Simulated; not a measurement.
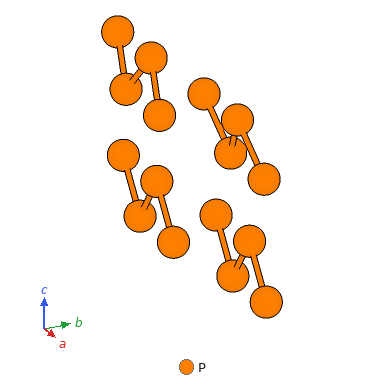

System: SH on a slab of content P. The picture shows the clean slab (repeated in the plane, vacuum cut away).

Structure:
```yaml
crystal:
  lattice:
    - [6.64500, 0.00000, 0.00000]
    - [-1.66130, 5.09580, 0.00000]
    - [0.00000, 0.00000, 24.73450]
  atoms:
    - { symbol: P, position: [0.44681, 0.78724, 0.34365] }
    - { symbol: P, position: [0.94681, 0.78724, 0.34365] }
    - { symbol: P, position: [0.19681, 0.78724, 0.40366] }
    - { symbol: P, position: [0.69681, 0.78724, 0.40366] }
    - { symbol: P, position: [0.30319, 0.21276, 0.42788] }
    - { symbol: P, position: [0.80319, 0.21276, 0.42788] }
    - { symbol: P, position: [0.05319, 0.21276, 0.48789] }
    - { symbol: P, position: [0.55319, 0.21276, 0.48789] }
    - { symbol: P, position: [0.44356, 0.77389, 0.49809] }
    - { symbol: P, position: [0.94356, 0.77389, 0.49809] }
    - { symbol: P, position: [0.17821, 0.71234, 0.55705] }
    - { symbol: P, position: [0.67821, 0.71234, 0.55705] }
    - { symbol: P, position: [0.28193, 0.12603, 0.58860] }
    - { symbol: P, position: [0.78193, 0.12603, 0.58860] }
    - { symbol: P, position: [0.04485, 0.17773, 0.64339] }
    - { symbol: P, position: [0.54485, 0.17773, 0.64339] }
```

One of the inputs:
```
crystal:
  lattice:
    - [6.6450486461, 0.0, 0.0]
    - [-1.6612621615, 5.0957604091, 0.0]
    - [0.0, 0.0, 27.3345055696]
  atoms:
    - { symbol: P, position: [0.4468098277, 0.7872393108, 0.3109622736] }
    - { symbol: P, position: [0.9468098277, 0.7872393108, 0.3109622736] }
    - { symbol: P, position: [0.1968098277, 0.7872393108, 0.3652604157] }
    - { symbol: P, position: [0.6968098277, 0.7872393108, 0.3652604157] }
    - { symbol: P, position: [0.3031901723, 0.2127606892, 0.3871820865] }
    - { symbol: P, position: [0.8031901723, 0.2127606892, 0.3871820865] }
    - { symbol: P, position: [0.0531901723, 0.2127606892, 0.4414802286] }
    - { symbol: P, position: [0.5531901723, 0.2127606892, 0.4414802286] }
    - { symbol: P, position: [0.4435563531, 0.7738938606, 0.4507109598] }
    - { symbol: P, position: [0.9435563531, 0.7738938606, 0.4507109598] }
    - { symbol: P, position: [0.1782050566, 0.7123382797, 0.5040625326] }
    - { symbol: P, position: [0.6782050566, 0.7123382797, 0.5040625326] }
    - { symbol: P, position: [0.2819290868, 0.1260342124, 0.5326158245] }
    - { symbol: P, position: [0.7819290868, 0.1260342124, 0.5326158245] }
    - { symbol: P, position: [0.0448537616, 0.1777345526, 0.5821878113] }
    - { symbol: P, position: [0.5448537616, 0.1777345526, 0.5821878113] }
    - { symbol: S, position: [0.2115204283, 0.8444012193, 0.5909679226] }
    - { symbol: H, position: [0.0353022194, 0.8602358763, 0.6129182007] }
basis:
  ecutwfc: 420
kpoints:
  mp_grid: { grid: [5, 6, 1] }
hamiltonian:
  xc: pbe
  dispersion: d3bj
scf:
  occupations: { method: gaussian, width: 0.1 }
output:
  forces: true
  eigenvalues: true
relax:
  adjacent_minimum: "off"
  f_tol: 0.03
  max_steps: 70
  constraints: [{ sites: [0, 1, 2, 3, 4, 5, 6, 7] }]
efield:
  axis: 3
  dipole_correction: true
  ramp_width: 0.04
```

Run as:
```bash
dft run input.yaml --threads 4 --pin off --max-ram 10240MiB --backend cpu --events-out ev --progress --plain --runs-dir out
```

Method: adsorption at several starting sites on a slab cut from the named crystal, one adsorbate a surface cell, the lower planes held, the adsorption energy counts from the clean slab and the free, spin-polarised adsorbate, negative where bound, plane waves with PAW datasets, Γ-centred k mesh. Level: PBE with D3(BJ), no spin polarisation.

- crystal formula: P
- crystal space group number: 64
- Miller index h: 0
- Miller index k: 0
- Miller index l: 1
- top plane: P
- bottom plane: P
- planes: 8
- surface cell: (2, 1)
- slab thickness as cut: 7.73 Å
- vacuum: 17 Å
- surface area: 33.86 Å²
- wave cutoff: 420 eV
- k mesh: 5×6×1
- occupations: Gaussian
- smearing width: 0.1 eV
- boundary: dipole corrected
- adsorbate: SH

Sites are named by a rule of distances and placed in fractions of the cell vectors a and b; the slab's top layers relax too; key: 1 = top site at (0.04, 0.18); 2 = hollow site at (0.21, 0.84); 3 = bridge site at (0.29, 0.18).

Describe the result: the adsorption energy of each starting site.

The adsorbate slid sideways from no. 1 (by 2.0 Å), no. 2 (by 1.1 Å) and no. 3 (by 2.5 Å). Among these starts the lowest are no. 1 and no. 3, which are equal within what the calculation resolves; no. 2 is 0.286 eV higher. In rising order: no. 1 (−2.774), no. 3 (−2.774), no. 2 (−2.488), in eV. The height over highest slab atom, in Å, is 0.809 for no. 1, 0.553 for no. 2 and 0.804 for no. 3. The lateral move, in Å, is 1.97 for no. 1, 1.11 for no. 2 and 2.51 for no. 3.

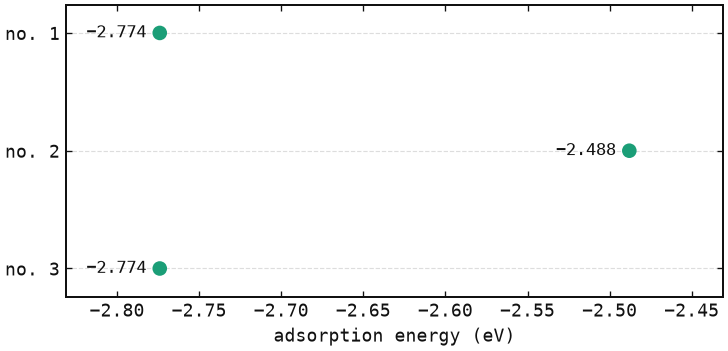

Caveats: no spin polarisation, a magnetic state may lie lower; xc potential rough in thin density.

Timing: 3 of the runs behind this (PBE+D3(BJ) relaxation; inputs of 18 atoms) took 7.6 to 24 min of wall time each, on 4 threads of Arm Neoverse V1. The hosts were shared with other jobs. The program was a development build.
